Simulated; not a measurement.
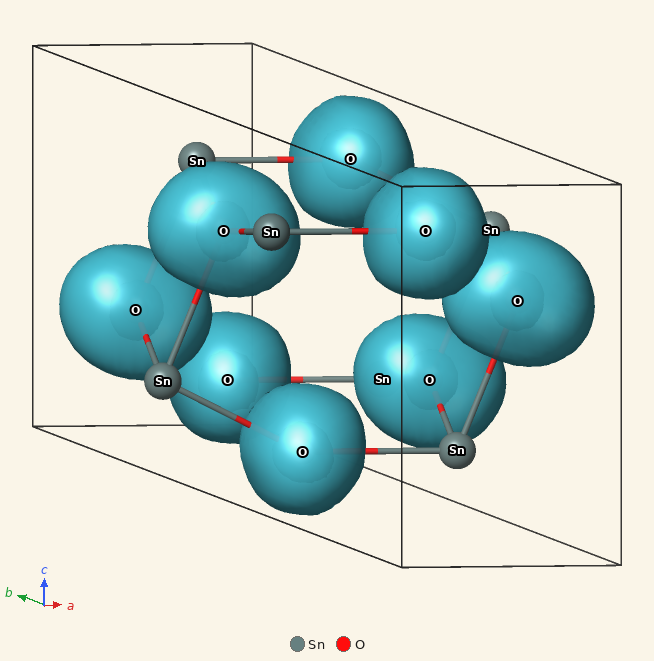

*SnO2. Isosurface of the electron localisation function at 0.7 (cyan), seen at an oblique angle. Only the valence region is drawn (cores and ρ < 0.01 e/Å³ removed). Sticks mark near contacts.*

Space group C2/c; a cell that goes back to a database of computed crystals (as listed there, or changed since), not necessarily the ambient phase; not relaxed (largest force 1.3 eV/Å).

Method: DFT r2SCAN, scalar-relativistic, plane waves, PAW.

In a PAW calculation such maps are meaningful between the atoms, not at the nuclei.

The calculation's input:

```
crystal:
  lattice:
    - [-1.9995434675, 1.9995434675, 5.1020851542]
    - [1.9995434675, -1.9995434675, 5.1020851542]
    - [1.9995434675, 1.9995434675, -5.1020851542]
  atoms:
    - { symbol: Sn, position: [0.7721021321, 0.2721021321, 0.5442042642] }
    - { symbol: Sn, position: [-0.0221021321, -0.0221021321, -0.0442042642] }
    - { symbol: O, position: [0.8206349416, 0.8083279952, 0.0362302811] }
    - { symbol: O, position: [0.9293650584, 0.4416720048, 0.4637697189] }
    - { symbol: O, position: [0.2155953394, 0.2279022858, 0.0362302811] }
    - { symbol: O, position: [0.5344046606, 0.0220977142, 0.4637697189] }
basis:
  ecutwfc: 500
kpoints:
  mp_grid: { grid: [10, 10, 10] }
hamiltonian:
  xc: r2scan
scf:
  occupations: { method: gaussian, width: 0.05 }
output:
  forces: true
  stress: true
  eigenvalues: true
  write_density: true
  write_potential: true
  elf: true
  volumetric_format: npy
```

Command:

```sh
dft run input.yaml --threads 2 --pin off --max-ram 5120MiB --backend cpu --events-out ev --progress --plain --runs-dir out
```

Below, planes, directions and counts refer to the conventional cell (a = 5.66 Å, b = 5.66 Å, c = 5.83 Å, α = 90.00°, β = 119.00°, γ = 90.00°).

### Where are the electrons localised?

At this value the surface marks out eight regions wrapped around O (the valence shell of each), counted in one cell of 12 atoms. Any copies at cell faces, edges or corners count once. Profiles from the grid: Sn–O (2.02 Å): the ELF peaks at about 0.80 in the valence shell of O, 0.6 Å from its nucleus, and is about 0.25 at the midpoint: no localised pair shows between them. Sn–O (2.09 Å): the ELF peaks at about 0.80 in the valence shell of O, 0.6 Å from its nucleus, and is about 0.25 at the midpoint: no localised pair shows between them.

### Metal or insulator at this level of theory?

It is gapped, with a Kohn–Sham gap of 2.2 eV on the k-point mesh (the band edges may lie off the mesh, which would make the gap smaller).

A run of the r2SCAN single point behind this (6 atoms in its input) needed 27 s (wall time) on 2 threads of Intel Xeon 6975P-C (Granite Rapids), with a peak memory of 1.3 GiB. The host was shared with other jobs. The program was a development build.
